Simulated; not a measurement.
Start from this file.

```yaml
crystal:
  lattice:
    - [3.90730, 0.00000, 0.00000]
    - [0.00000, 3.90730, 0.00000]
    - [0.00000, 0.00000, 6.33210]
  atoms:
    - { symbol: Sr, position: [0.00000, 0.00000, 0.00000] }
    - { symbol: N, position: [0.00000, 0.00000, 0.40128] }
    - { symbol: N, position: [0.50000, 0.50000, 0.09872] }
    - { symbol: Sr, position: [0.50000, 0.50000, 0.50000] }
    - { symbol: N, position: [0.50000, 0.50000, 0.90128] }
    - { symbol: N, position: [0.00000, 0.00000, 0.59872] }
```

**Say what kind of structure these coordinates give.**

The formula is SrN2. The lattice is body-centred tetragonal and the space group I4/mmm (No. 139). In the cell are 2 Sr, 4 N, which makes 2 formula units. Sr is linked to ten N at 2.54 to 2.83 Å. N is linked to five Sr and one N (2.54 to 2.83 Å to Sr, 1.25 Å to N). With all bonds counted the structure is a three-dimensional framework. Leaving out the bonds to Sr, what remains is separate N2 groups.

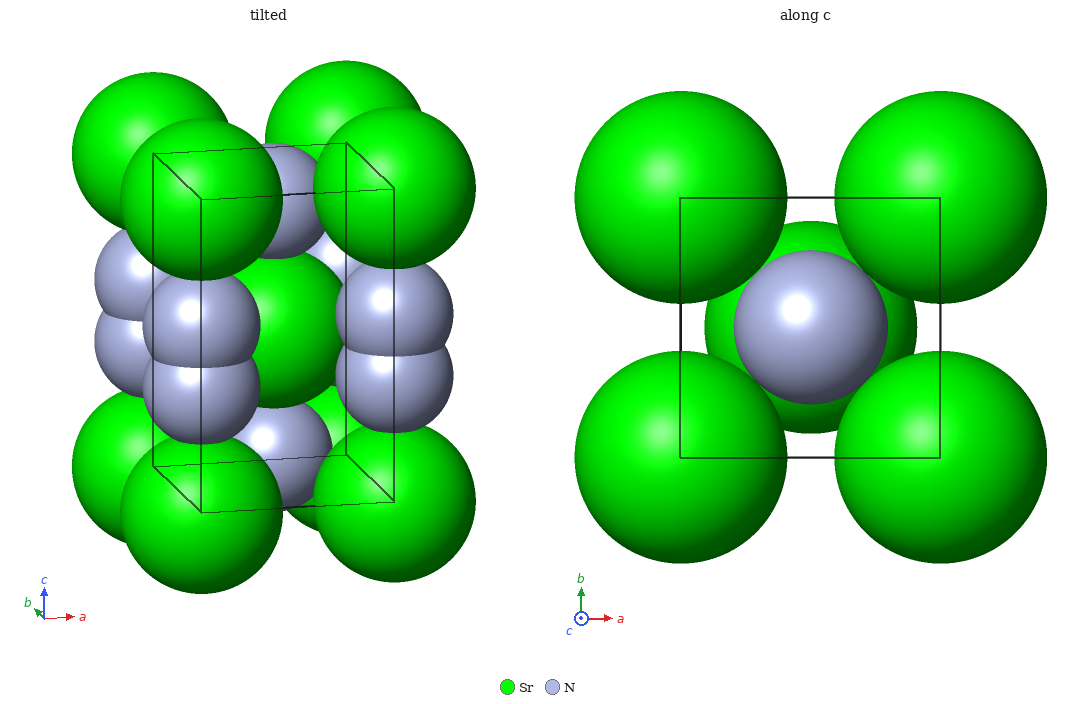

An orthographic space-filling view of the structure, slightly off an axis and along the c axis. The box is the conventional unit cell; atoms on or close to its faces, edges and corners are drawn wherever they repeat. Colours: strontium green, nitrogen light blue.

The model was built from a structure based on an entry of the Crystallography Open Database. It was relaxed at fixed volume with DFT PBE, scalar-relativistic, plane waves, PAW.

The PBE fixed-volume relaxation behind this (3 atoms in its input) needed 15 s on 2 threads of Arm Neoverse V2, with a peak memory of 0.4 GiB. Command: `dft run input.yaml --threads 2 --pin off --max-ram 2662MiB --backend cpu --events-out ev --progress --plain --runs-dir out`. The host was shared, so the time is rough. The program was a development build.
